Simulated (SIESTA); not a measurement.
# A series of single points on BN

System: BN (P6₃/mmc, 4 atoms in the cell).
Method: Kohn-Sham DFT of a periodic cell, PBEsol, PseudoDojo 0.4 standard, converted to PSML, no spin polarisation (SIESTA 5.4.2).

The 7 runs differ only in the geometry, by an even scaling of the cell at fixed fractional positions. The structure derives from an entry of the Crystallography Open Database.

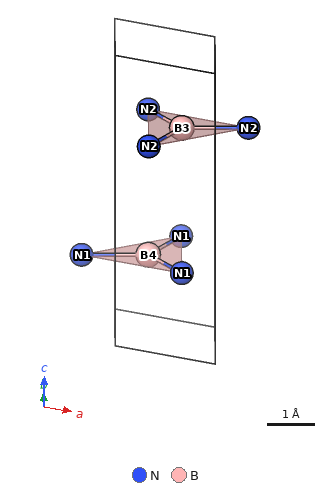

Figure 1. The structure of run 4 (polyhedral view of the cell of the calculation, seen at an oblique angle; polyhedra are completed across the faces of the cell; atoms are numbered from 1 in the order of the input). An atom can appear more than once, as a periodic image.

## Input of run 4
```
SystemName                      BN
SystemLabel                     BN
NumberOfSpecies                 2
NumberOfAtoms                   4
%block ChemicalSpeciesLabel
  1   7 N
  2   5 B
%endblock ChemicalSpeciesLabel

LatticeConstant                 1.0 Ang
%block LatticeVectors
     2.4982400000     0.0000000000     0.0000000000
    -1.2491200000     2.1635393048     0.0000000000
     0.0000000000     0.0000000000     6.6357000000
%endblock LatticeVectors
AtomicCoordinatesFormat         Fractional
%block AtomicCoordinatesAndAtomicSpecies
     0.6666666667     0.3333333333     0.2500000000  1  N
     0.3333333333     0.6666666667     0.7500000000  1  N
     0.6666666667     0.3333333333     0.7500000000  2  B
     0.3333333333     0.6666666667     0.2500000000  2  B
%endblock AtomicCoordinatesAndAtomicSpecies

%block kgrid.MonkhorstPack
   12   0   0  0.0
    0  12   0  0.0
    0   0   4  0.0
%endblock kgrid.MonkhorstPack
XC.Functional                   GGA
XC.Authors                      PBEsol
PAO.BasisSize                   DZP
PAO.EnergyShift                 0.003 Ry
Mesh.Cutoff                     800 Ry
OccupationFunction              FD
ElectronicTemperature           0.05 eV
MaxSCFIterations                120
SCF.MustConverge                false
SCF.Mixer.Method                Pulay
SCF.Mixer.Weight                0.25
SCF.Mixer.History               8
SCF.DM.Tolerance                5.0e-05
SCF.H.Tolerance                 1.0e-03 eV
WriteForces                     true
Charge.Mulliken                 end
```

Command:
```bash
siesta < BN.fdf > BN.out 2>&1
```

Lattice vectors (Å) and fractional positions of run 4:
```
   2.498240    0.000000    0.000000
  -1.249120    2.163539    0.000000
   0.000000    0.000000    6.635700
N   0.666667  0.333333  0.250000
N   0.333333  0.666667  0.750000
B   0.666667  0.333333  0.750000
B   0.333333  0.666667  0.250000
```

Run 3 differs from it as follows:
```diff
-     2.4982400000     0.0000000000     0.0000000000
-    -1.2491200000     2.1635393048     0.0000000000
-     0.0000000000     0.0000000000     6.6357000000
+     2.4814727834     0.0000000000     0.0000000000
+    -1.2407363917     2.1490184693     0.0000000000
+     0.0000000000     0.0000000000     6.5911637588
```

## Results, with one run withheld

| run | volume per atom (Å³) | free energy per atom, from the lowest run given (meV) | pressure (GPa) | gap on the mesh (eV) |
| --- | --- | --- | --- | --- |
| 1 | 8.429 | 56.65 | 24.97 | 4.23 |
| 2 | 8.608 | 32.47 | 18.36 | 4.21 |
| 3 | 8.787 | ? | ? | ? |
| 4 | 8.967 | 4.71 | 6.80 | 4.17 |
| 5 | 9.146 | 0.00 | 1.69 | 4.14 |
| 6 | 9.325 | 0.78 | −3.00 | 4.12 |
| 7 | 9.505 | 6.54 | −7.19 | 4.09 |

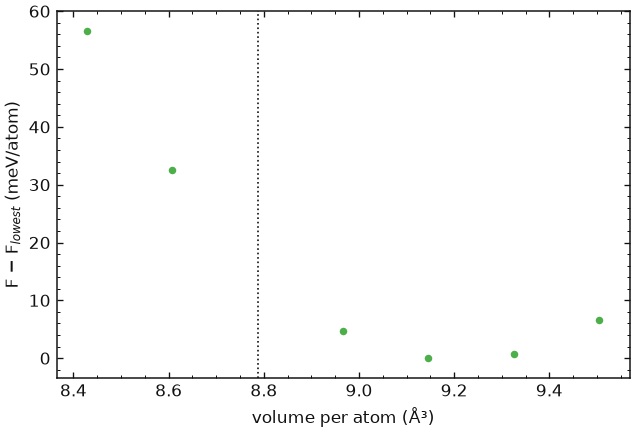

Figure 2. Free energy per atom of the runs given; the dotted line marks run 3.

What should run 3 give?

A cubic polynomial in V^(−2/3) (the Birch–Murnaghan form), fitted to the 6 runs given, misses them by at most 0.02 meV per atom. With x = V^(−2/3) − 0.23141 Å⁻², it reads F = 4.0394 + 2283.7 x + 2.9839e+05 x² − 3.43e+05 x³ (meV per atom). At run 3 it gives 15.37 meV per atom, and the run itself gives 15.36. The slope of the fit gives a pressure −dF/dV of 12.33 GPa there, and the run prints 12.33 GPa. The fit has its minimum at 9.209 Å³ per atom, where V d²F/dV² gives 242 GPa. Cell shape and fractional positions are held, so this is the stiffness under even scaling; the relaxed bulk modulus wasn't computed and can be far lower in a crystal of layers, chains or molecules like this one. The gap on the mesh goes, without turning, from 4.23 eV in run 1 to 4.09 eV in run 7; run 3 has 4.19 eV. These are gaps of this functional on this mesh, which can miss the band edges; they aren't the measured gap.

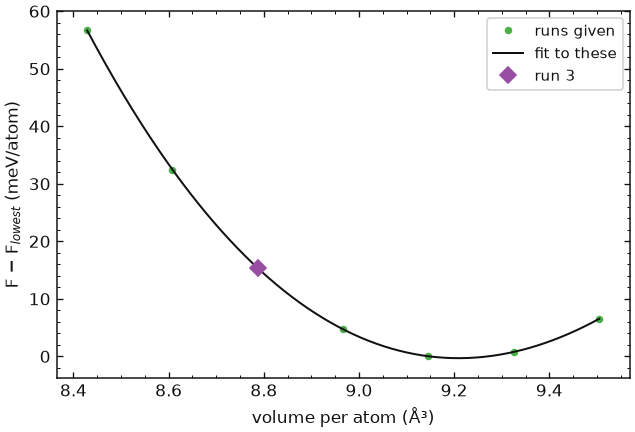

Figure 3. The fit and the withheld run.

## Some lines of the output (run 3)
```
[...]
outcell: Cell volume (Ang**3)        :     35.1489
stepf: Fermi-Dirac step function
siesta: Etot    =      -724.233291
siesta: FreeEng =      -724.233291
        iscf     Eharris(eV)        E_KS(eV)     FreeEng(eV)     dDmax    Ef(eV) dHmax(eV)
siesta: E_KS(eV) =             -726.7880
siesta: E_KS - E_eggbox =      -726.7880
siesta: Etot    =      -726.787957
siesta: FreeEng =      -726.787957
siesta:         Fermi =      -5.172936
siesta: Cell volume =         35.148902 Ang**3
    Orbital volume contribution        =           2.751768 eV
```

Notes: Points of doubt noted for this run: mulliken charges mean little with such far-reaching orbitals. With a small basis of atomic orbitals these values can differ much from converged plane-wave results.

Run times: 7 timed runs behind this (PBEsol single point; inputs of 4 atoms) took 93 s to 1.9 min of wall time each (median 1.7 min), on one thread of Arm Neoverse V1. The hosts were shared with other jobs.
